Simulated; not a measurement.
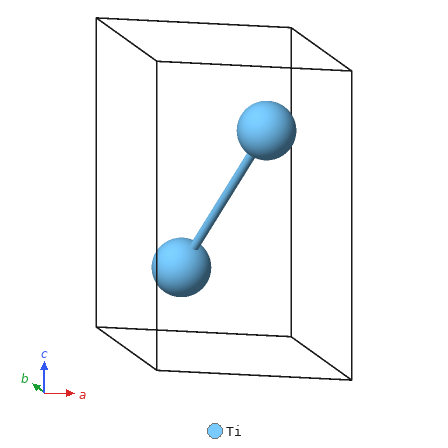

System: Ti, space group P6_3/mmc (No. 194). The picture shows the conventional cell.

Input file:
```
crystal:
  lattice:
    - [2.7803277337, 0.0, 0.0]
    - [-1.3901638668, 2.4078344483, 0.0]
    - [0.0, 0.0, 4.4291782023]
  atoms:
    - { symbol: Ti, position: [0.3333333333, 0.6666666667, 0.25] }
    - { symbol: Ti, position: [0.6666666667, 0.3333333333, 0.75] }
basis:
  ecutwfc: 420
kpoints:
  mp_grid: { grid: [18, 18, 10] }
hamiltonian:
  xc: pbesol
scf:
  occupations: { method: fermi_dirac, width: 0.15 }
output:
  eigenvalues: true
phonons:
  method: dfpt
  eigenvectors: true
```

Run as:
```bash
dft run input.yaml --threads 1 --pin off --max-ram 3072MiB --backend cpu --events-out ev --progress --plain --runs-dir out
```

Calculation: harmonic phonon frequencies at the zone centre with atoms at rest in the given cell, without the long-range term of polar modes, the three translations left out, imaginary frequencies are negative; plane waves with PAW datasets, Γ-centred k mesh. Level: PBEsol, no spin polarisation.

wave cutoff 420 eV; k mesh 18×18×10; occupations Fermi–Dirac; smearing width 0.15 eV; pressure 18 GPa; phonon method linear response.

Describe the result: the zone-centre optical phonon frequencies (the three acoustic modes are left out).

No frequency is imaginary, so the structure is stable to these displacements (zone-boundary modes weren't tested here). The highest mode lies at 279.3 cm⁻¹. The optical modes lie at 91.7 (×2), 279.3 cm⁻¹.

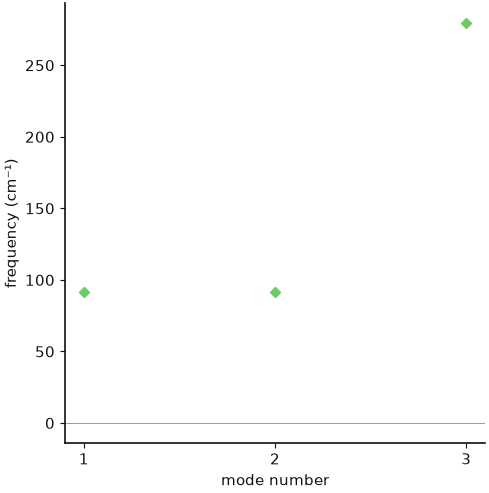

Keep in mind: metal sensitive to the k mesh.

Timing: the PBEsol phonon run behind this needed 39 s of wall time on one thread of Intel Xeon 6975P-C (Granite Rapids), with a peak memory of 1.2 GiB. The host was shared, so the time is rough. The program was a development build.
